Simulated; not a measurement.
## Field-gradient calculation, with input and output: ZrO₂ (part 1 of 2)

System: ZrO₂ (P2₁/c, 12 atoms in the cell).
Method: DFT, r2SCAN, plane-wave PAW, default files, scalar-relativistic, no spin polarisation.

It belongs to a series of runs on one base structure; here: functional r2SCAN at the relaxed positions.

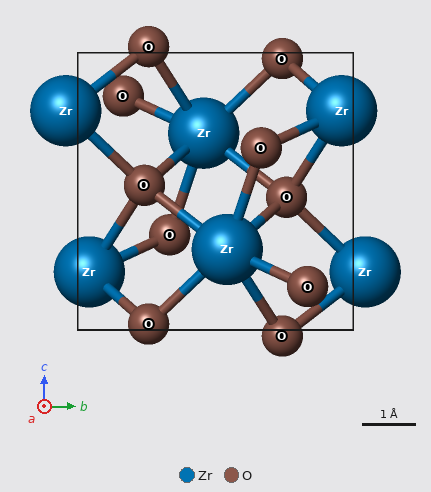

Figure 1. The input geometry (ball-and-stick view of the cell of the calculation, along the a axis).

**Input file**
```yaml
crystal:
  lattice:
    - [5.1539878368, 0.0, 0.0]
    - [0.0, 5.22810872, 0.0]
    - [-0.8738660202, 0.0, 5.2575678148]
  atoms:
    - { symbol: Zr, position: [0.7234362757, 0.9573092909, 0.7904134427] }
    - { symbol: Zr, position: [0.7234362757, 0.5426907091, 0.2904134427] }
    - { symbol: Zr, position: [0.2765637243, 0.4573092909, 0.7095865573] }
    - { symbol: Zr, position: [0.2765637243, 0.0426907091, 0.2095865573] }
    - { symbol: O, position: [0.068963902, 0.1660693275, 0.8432835846] }
    - { symbol: O, position: [0.068963902, 0.3339306725, 0.3432835846] }
    - { symbol: O, position: [0.5513579419, 0.2575101006, 0.0215184954] }
    - { symbol: O, position: [0.4486420581, 0.7575101006, 0.4784815046] }
    - { symbol: O, position: [0.5513579419, 0.2424898994, 0.5215184954] }
    - { symbol: O, position: [0.4486420581, 0.7424898994, 0.9784815046] }
    - { symbol: O, position: [0.931036098, 0.6660693275, 0.6567164154] }
    - { symbol: O, position: [0.931036098, 0.8339306725, 0.1567164154] }
kpoints:
  mp_grid: { grid: [5, 5, 5] }
scf:
  occupations: { method: fermi_dirac, width: 0.01 }
hamiltonian:
  xc: r2scan
  pseudopotentials: { kind: paw }
output:
  forces: true
  stress: true
  populations: true
  efg:
    quadrupole_moments_barn: { Zr: -0.176, O: -0.02558 }
    contact_densities: true
  write_density: true
  write_potential: true
  elf: true
  volumetric_format: npy
```

Machine: 1 thread of Arm Neoverse V2, 24 GiB of memory available, shared host.

Command:
```bash
dft run input.yaml --threads 1 --pin off --max-ram 3072MiB --backend cpu --events-out ev --progress --plain --runs-dir out
```

**Output**
```
Zr: output.efg is read without spin–orbit coupling, which moves field gradients at and beside such atoms by some per cent and up to a factor of two; PAW files take it under magnetization.noncollinear and magnetization.spin_orbit
Engine: dft, aarch64-unknown-linux-gnu
Pseudopotentials: kind: paw
Pseudopotential: Zr, paw, valence charge 12, recommended cutoff 500 eV (meta_gga), Zr.paw
Pseudopotential: O, paw, valence charge 6, recommended cutoff 500 eV (meta_gga), O.paw
Functional definition: r2SCAN
  parameter k0 = 0.174
  parameter k1 = 0.065
  parameter a1 = 4.9479
  exchange = r2scan_x(k0 = k0, k1 = k1, a1 = a1)
  correlation = r2scan_c
Crystal: 12 atoms, lattice volume = 141.668 Å³
Basis set: ecut = 500 eV, 3631 PW (Γ), exchange–correlation on 160×160×160 points (64 copies of the dense FFT grid, shifted against one another)
Bands: 60, of which v1, the nominal top of the filled ones, is band 48 counted from 1 (47 counted from 0)
Symmetry: 4 space group operations
Space group: P21/c (ITA 14), of the structure as read, at distance tolerance 5.2e-5 Å
k-points: 39 of 125
Non-local potential: Zr, projectors of the file, l = 0: 3, l = 1: 2, l = 2: 2, l = 3: 2
Non-local potential: O, projectors of the file, l = 0: 2, l = 1: 2, l = 2: 1
PAW form: soft (Blöchl's): semilocal exchange-correlation on the pseudo side does not see the compensation charge
PAW frozen core: Zr, regenerated for the run's functional (the file was generated under x = pbe(κ = 0.804, μ = 0.2195149727645171), c = pbe(β = 0.06672455060314922))
PAW frozen core: O, regenerated for the run's functional (the file was generated under x = pbe(κ = 0.804, μ = 0.2195149727645171), c = pbe(β = 0.06672455060314922))
PAW one-centre angular grid: Zr, 590 points (default); XC on 160 Gauss nodes
PAW one-centre angular grid: O, 302 points (default); XC on 160 Gauss nodes
Initial density: superposition of atomic densities (neutral atoms: chi_scale 0, normalization atom), corrected by the library's trained network
Initial wavefunctions: pseudopotential atomic-orbital guess
Functional: x = r2scan, c = r2scan; τ floored in thin density (d = 2e-4 eV/Å³)
SCF iter   1: F=—  HF=-21352.688485 eV  |F-HF|=—  |Δ(HF+E_count)|=         —  Δρ=1.40e-2  dr2=3.36e-1  dr2_τ=7.26e-1  ethr=1.77e-3  ⟨swp⟩=5.9  Hψ=8130  notcnv=0  defer=34
preconditioner: auto → Resta (q_TF=auto, 2.557 Å⁻¹)  ε∞=3.7  [insulator: Δε(μ)=4.470 eV  Ē_g=17.788 eV  σ=0.010 eV  W_gap=1.00  n_scr=34 (ndim 8)  ℏωp=29.3 eV  f_vac=0.028  D(μ)=0.00/eV (n_scr^D=0)  ε∞_Penn≈3.7]
SCF iter   2: F=—  HF=-21352.910763 eV  |F-HF|=—  |Δ(HF+E_count)|=   2.22e-1  Δρ=6.52e-3  dr2=2.59e-2  dr2_τ=1.29e-2  ethr=3.50e-4  ⟨swp⟩=2.1  Hψ=4152  notcnv=0  defer=241
SCF iter   3: F=—  HF=-21352.910069 eV  |F-HF|=—  |Δ(HF+E_count)|=   6.93e-4  Δρ=2.71e-3  dr2=5.52e-3  dr2_τ=7.47e-4  ethr=2.70e-5  ⟨swp⟩=2.7  Hψ=4174  notcnv=0  defer=241
SCF iter   4: F=—  HF=-21352.910220 eV  |F-HF|=—  |Δ(HF+E_count)|=   1.51e-4  Δρ=5.11e-4  dr2=2.26e-4  dr2_τ=4.73e-5  ethr=5.75e-6  ⟨swp⟩=2.5  Hψ=4062  notcnv=0  defer=241
SCF iter   5: F=—  HF=-21352.910261 eV  |F-HF|=—  |Δ(HF+E_count)|=   4.07e-5  Δρ=2.20e-4  dr2=5.79e-5  dr2_τ=1.04e-5  ethr=2.35e-7  ⟨swp⟩=2.0  Hψ=3458  notcnv=0  defer=241
SCF iter   6: F=—  HF=-21352.910261 eV  |F-HF|=—  |Δ(HF+E_count)|=   6.25e-7  Δρ=5.23e-5  dr2=3.52e-6  dr2_τ=3.09e-7  ethr=6.03e-8  ⟨swp⟩=2.0  Hψ=3051  notcnv=0  defer=241
SCF iter   7: F=—  HF=-21352.910262 eV  |F-HF|=—  |Δ(HF+E_count)|=   6.79e-7  Δρ=2.85e-5  dr2=1.18e-6  dr2_τ=7.25e-8  ethr=3.67e-9  ⟨swp⟩=2.1  Hψ=3738  notcnv=0  defer=241
SCF iter   8: F=-21352.910262 eV  HF=-21352.910262 eV  |F-HF|=8.09e-9  |Δ(HF+E_count)|=   1.94e-7  Δρ=4.01e-6  dr2=1.99e-8  dr2_τ=1.72e-9  ethr=1.04e-10  ⟨swp⟩=14.0  Hψ=17379  notcnv=0
SCF 1 converged in 8 iterations: F = -21352.910262 eV  dr2 = 1.99e-8
  greatest PAW one-centre occupation: 0.990 electrons in one spin orbital (limit 2), on the Zr atom at site 3 (counted from 0), in its partial waves of l = 1
```

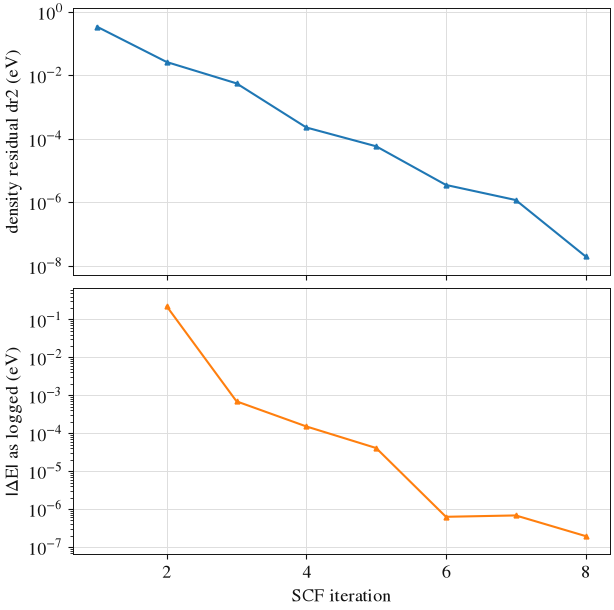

Figure 2. Convergence of the self-consistent field: density residual dr2 and size of the energy change against the SCF iteration. The residual falls at every step.

```
SCF converged after 8 iterations
Free energy (F): -21352.910262 eV
Harris-Foulkes:  -21352.910262 eV  (|F-HF|=8.09e-9)
Internal energy: -21352.910262 eV  (E = F + TS)
E sigma→0 (E₀):  -21352.910262 eV
Fermi energy:    12.155144 eV
--- Per-component energies (eV) ---
  E_band       = -452.445536
  E_kinetic    = 2754.552636
  E_local      = -5096.659196  (includes V_loc(G=0)·N_el)
  E_nonlocal   = 678.137136
  E_hartree    = 1711.380819
  E_xc         = -1221.002848
  E_vxc        = -1704.070941  (∫ρ·V_xc dr)
  E_paw        = -13158.240698  (= ΣΔE_a)
  E_vpaw       = -611.159921  (= ΣTr[D̂ρ^β])
  E_aug_tail   = 0.008225  (compensation charges beyond the density's cutoff)
  E_vtau       = 103.977453  (kinetic-family band-sum trace: ∫τ·v_τ [+ j·A + Jᵃ·Aᵃ] dr)
  E_ewald      = -7020.171842
  E_core_change = -0.914494  (= ΣΔE_core)
  E_smearing   = -0.000000  (= −TS)
  E_closure    = 0.000000  (closes the sum)
  Σ components = -21352.910262   (vs F -21352.910262, Δ=0.00e0)
--- Forces (eV/Å), atoms counted from 1 ---
  atom   1  Zr     0.05577743     0.01943050     0.01756400
  atom   2  Zr     0.05577743    -0.01943050     0.01756400
  atom   3  Zr    -0.05577743     0.01943050    -0.01756400
  atom   4  Zr    -0.05577743    -0.01943050    -0.01756400
  atom   5  O      0.03397159    -0.00231509     0.02778198
  atom   6  O      0.03397159     0.00231509     0.02778198
  atom   7  O     -0.04783759    -0.00474909     0.00126774
  atom   8  O      0.04783759    -0.00474909    -0.00126774
  atom   9  O     -0.04783759     0.00474909     0.00126774
  atom  10  O      0.04783759     0.00474909    -0.00126774
  atom  11  O     -0.03397159    -0.00231509    -0.02778198
  atom  12  O     -0.03397159     0.00231509    -0.02778198
  max |Σ_I F_I| component: 2.08e-17 eV/Å
--- Stress (GPa, compression-positive) ---
       -0.382136       0.000000      -0.099564
        0.000000      -0.125063       0.000000
       -0.099561       0.000000      -0.190868
  P = ⅓ Tr σ = -0.2327 GPa (-2.327 kbar)
--- PAW observables at the nuclei: V_zz in 10²¹ V/m², potentials from the cell's mean, atoms counted from 1 ---
  atom   1  Zr V_zz =    +5.484724   η = 0.0775   by run symmetry: allowed   C_q = -23.3411 MHz
            electrostatic potential = -5924.489718 V   contact ρ = 490169.002132 e/Å³
  atom   2  Zr V_zz =    +5.484724   η = 0.0775   by run symmetry: allowed   C_q = -23.3411 MHz
            electrostatic potential = -5924.489718 V   contact ρ = 490169.002132 e/Å³
  atom   3  Zr V_zz =    +5.484724   η = 0.0775   by run symmetry: allowed   C_q = -23.3411 MHz
            electrostatic potential = -5924.489718 V   contact ρ = 490169.002132 e/Å³
  atom   4  Zr V_zz =    +5.484724   η = 0.0775   by run symmetry: allowed   C_q = -23.3411 MHz
            electrostatic potential = -5924.489718 V   contact ρ = 490169.002132 e/Å³
  atom   5  O  V_zz =    +1.082120   η = 0.7262   by run symmetry: allowed   C_q = -0.6693 MHz
            electrostatic potential = -627.826884 V   contact ρ = 2151.709088 e/Å³
  atom   6  O  V_zz =    +1.082120   η = 0.7262   by run symmetry: allowed   C_q = -0.6693 MHz
            electrostatic potential = -627.826884 V   contact ρ = 2151.709088 e/Å³
  atom   7  O  V_zz =    +1.142555   η = 0.7781   by run symmetry: allowed   C_q = -0.7067 MHz
            electrostatic potential = -627.348926 V   contact ρ = 2151.380051 e/Å³
  atom   8  O  V_zz =    +1.142555   η = 0.7781   by run symmetry: allowed   C_q = -0.7067 MHz
            electrostatic potential = -627.348926 V   contact ρ = 2151.380051 e/Å³
  atom   9  O  V_zz =    +1.142555   η = 0.7781   by run symmetry: allowed   C_q = -0.7067 MHz
            electrostatic potential = -627.348926 V   contact ρ = 2151.380051 e/Å³
  atom  10  O  V_zz =    +1.142555   η = 0.7781   by run symmetry: allowed   C_q = -0.7067 MHz
            electrostatic potential = -627.348926 V   contact ρ = 2151.380051 e/Å³
  atom  11  O  V_zz =    +1.082120   η = 0.7262   by run symmetry: allowed   C_q = -0.6693 MHz
            electrostatic potential = -627.826884 V   contact ρ = 2151.709088 e/Å³
  atom  12  O  V_zz =    +1.082120   η = 0.7262   by run symmetry: allowed   C_q = -0.6693 MHz
            electrostatic potential = -627.826884 V   contact ρ = 2151.709088 e/Å³
--- Band table (eV; the first three rows and the last of 39) ---
  k-point 0: bands = ["-38.9559", "-38.8921", "-38.8851", "-38.8838", "-16.9151", "-16.8547", "-16.8445", "-16.4964", "-16.3924", "-16.3258", "-16.2660", "-16.2339", "-16.1927", "-16.1721", "-16.1224", "-16.0447", "-8.4915", "-7.5483", "-7.3738", "-7.2745", "-6.7302", "-6.6221", "-6.4037", "-6.2897", "5.0671", "5.0723", "5.5067", "5.6424", "5.6757", "6.0289", "6.8022", "6.9402", "7.2459", "7.4185", "7.5296", "7.5905", "8.1792", "8.2414", "8.2734", "8.2969", "8.4598", "8.9040", "8.9483", "9.2573", "9.4464", "9.5603", "9.8776", "10.0819", "14.5862", "14.9669", "15.2351", "15.5243", "15.5709", "15.9844", "16.1571", "16.3903", "16.4661", "16.9890", "17.1585", "17.1916"]
  k-point 1: bands = ["-38.9497", "-38.8972", "-38.8852", "-38.8849", "-16.8780", "-16.8154", "-16.7835", "-16.5356", "-16.4570", "-16.2942", "-16.2641", "-16.2595", "-16.1981", "-16.1660", "-16.1312", "-16.1088", "-8.3320", "-7.5046", "-7.3658", "-7.2434", "-6.7723", "-6.6892", "-6.4909", "-6.3329", "5.1599", "5.2559", "5.5888", "5.7505", "5.9096", "6.1616", "6.6848", "6.9245", "7.0707", "7.3425", "7.5246", "7.7161", "7.8462", "8.1066", "8.1810", "8.4286", "8.5193", "8.7063", "8.8753", "9.2274", "9.3898", "9.5179", "9.7588", "9.9360", "14.6312", "14.9756", "15.0372", "15.4541", "15.8258", "15.9845", "16.3286", "16.3636", "16.6119", "16.7686", "17.2104", "17.5719"]
```

The run behind this (12 atoms in its input) took 73 s on one thread of Arm Neoverse V2. The machine was shared, so the time is rough. The program was a development build.
